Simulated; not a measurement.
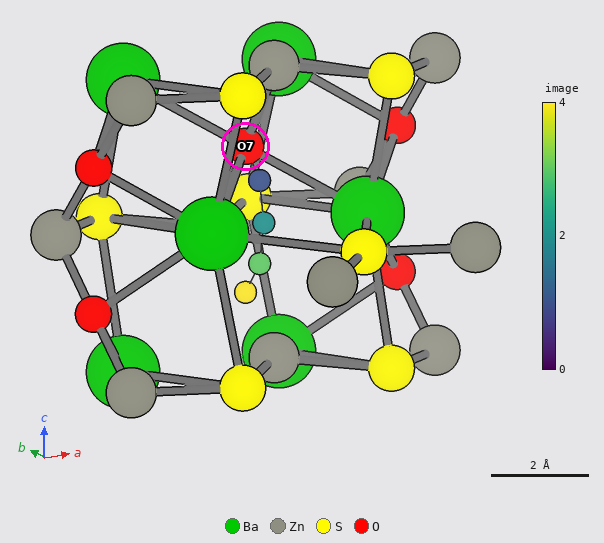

A search for the minimum-energy path of a defect cell of composition Ba4Zn4S4O3 with an O vacancy (15 atoms in the cell) by the nudged elastic band. Images are numbered from 0 (start) to 4 (end). The start is drawn whole; smaller spheres mark the moving atoms (O) in the later images, joined by lines and coloured by the number of the image. Style: ball-and-stick. Shown: the atoms within 5.1 Å of the middle of the path, slightly off an axis. The moving atom is ringed, with any periodic copies. Bonds to atoms that aren't drawn are left out.

Level of theory: DFT, PAW plane waves, PBE.

The input:
```yaml
crystal:
  lattice:
    - [8.000364, 0.0, 0.0]
    - [2.000091, -6.489151, 0.0]
    - [0.0, 0.0, -6.17661]
  atoms:
    - { symbol: Ba, position: [0.19353891, 0.21864984, 0.74665505] }
    - { symbol: Ba, position: [0.30013402, 0.78743675, 0.25781827] }
    - { symbol: Zn, position: [0.04585961, 0.80511631, 0.75123013] }
    - { symbol: Zn, position: [0.44928899, 0.19559695, 0.24870333] }
    - { symbol: S, position: [0.34818421, 0.60990509, 0.75316027] }
    - { symbol: S, position: [0.15161592, 0.38504021, 0.25598118] }
    - { symbol: O, position: [0.00184856, 0.00341266, 0.49464537] }
    - { symbol: Ba, position: [0.69381922, 0.21778827, 0.75055689] }
    - { symbol: Ba, position: [0.80083061, 0.78542453, 0.24971149] }
    - { symbol: Zn, position: [0.54513305, 0.80466539, 0.75506947] }
    - { symbol: Zn, position: [0.95197636, 0.19361928, 0.24709984] }
    - { symbol: S, position: [0.84626195, 0.60436361, 0.75130414] }
    - { symbol: S, position: [0.65005678, 0.39299044, 0.24826608] }
    - { symbol: O, position: [0.50111647, -0.00038594, -0.00162476] }
    - { symbol: O, position: [0.50256603, 0.00066393, 0.49437386] }
kpoints:
  mp_grid: { grid: [2, 2, 2] }
magnetization:
  spin_polarized: false
scf:
  occupations: { method: fermi_dirac, width: 0.1 }
hamiltonian:
  pseudopotentials: { kind: paw }
  xc: pbe
basis:
  ecutwfc: 420
neb:
  images: 3
  relax_end_points: true
  climbing: true
  f_tol: 0.05
  max_iterations: 40
  order_check: false
  final_atoms:
    - { symbol: Ba, position: [0.19353891, 0.21864984, 0.74665505] }
    - { symbol: Ba, position: [0.30013402, 0.78743675, 0.25781827] }
    - { symbol: Zn, position: [0.04585961, 0.80511631, 0.75123013] }
    - { symbol: Zn, position: [0.44928899, 0.19559695, 0.24870333] }
    - { symbol: S, position: [0.34818421, 0.60990509, 0.75316027] }
    - { symbol: S, position: [0.15161592, 0.38504021, 0.25598118] }
    - { symbol: O, position: [0.00287996, -0.0020448, 0.00150448] }
    - { symbol: Ba, position: [0.69381922, 0.21778827, 0.75055689] }
    - { symbol: Ba, position: [0.80083061, 0.78542453, 0.24971149] }
    - { symbol: Zn, position: [0.54513305, 0.80466539, 0.75506947] }
    - { symbol: Zn, position: [0.95197636, 0.19361928, 0.24709984] }
    - { symbol: S, position: [0.84626195, 0.60436361, 0.75130414] }
    - { symbol: S, position: [0.65005678, 0.39299044, 0.24826608] }
    - { symbol: O, position: [0.50111647, -0.00038594, -0.00162476] }
    - { symbol: O, position: [0.50256603, 0.00066393, 0.49437386] }
```

Launched with:
```bash
dft run input.yaml --threads 4 --pin off --max-ram 8192MiB --backend cpu --events-out ev --progress --plain --runs-dir out
```

**Describe the path and its energy.**

It is a vacancy jump: a nearby atom moves into the empty site and leaves its own site empty. An O atom travels furthest, 3.09 Å from end to end, along −c, on a path that bends up to 0.57 Å away from the straight line. At the highest image its nearest neighbour (Zn) is 1.84 Å away, against 2.09 Å at the start, and the surrounding atoms stand up to 0.29 Å off the mean of their end positions. The two ends have the same energy, and the highest point, image 2, lies 1.03 eV above the start. The band is converged.

Limits of the set-up: the periodic images lie only 6.2 Å apart, so the values are limited by the cell's size.

Cost: 4.3 min on 4 threads of Arm Neoverse V1 (shared host), peak memory 1.5 GiB.
